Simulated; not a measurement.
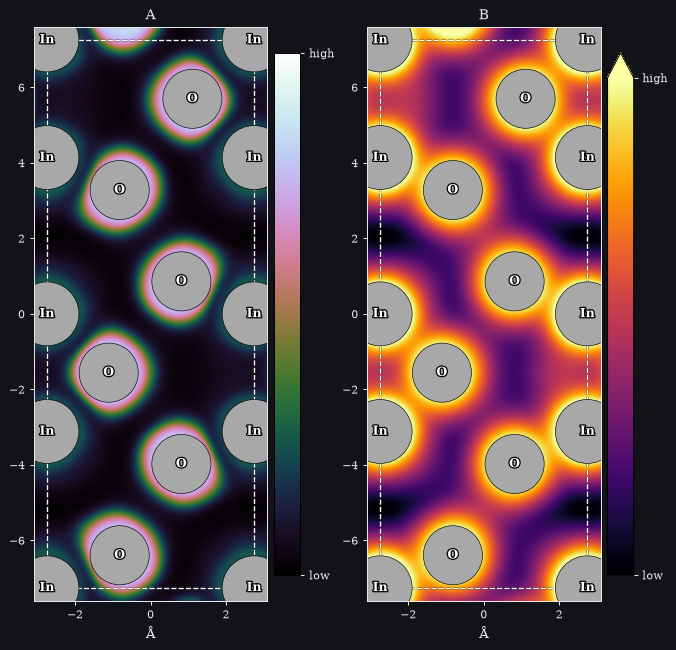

In2O3: 2 fields on the (010) plane of the conventional cell, with unlabelled colour scales. Grey discs cover the atomic cores.

Space group R-3c; computed pressure about 8 GPa in this cell.

Theory: Kohn-Sham DFT of a periodic cell, PBE, built-in PAW.

Question: Which field does each panel show? The fields are: electron localisation function and valence pseudo-density.

Answer: Panel A: electron localisation function. Panel B: valence pseudo-density. From the grid: In–O (2.12 Å): ρ is about 0.57 e/Å³ halfway; the ELF peaks at about 0.80 in the valence shell of O, 0.6 Å from its nucleus, and is about 0.15 at the midpoint: no shared electron pair shows on this line. In–O (2.26 Å): the density is about 0.42 e/Å³ at the midpoint; the ELF peaks at about 0.85 in the valence shell of O, 0.6 Å from its nucleus, and is about 0.15 at the midpoint: no localised pair shows between them.

The PBE single point behind this (10 atoms in its input) needed 5.3 s (wall time) on 4 threads of Intel Xeon 6975P-C (Granite Rapids), with a peak memory of 1 GiB. The host was shared, and the program was a development build.
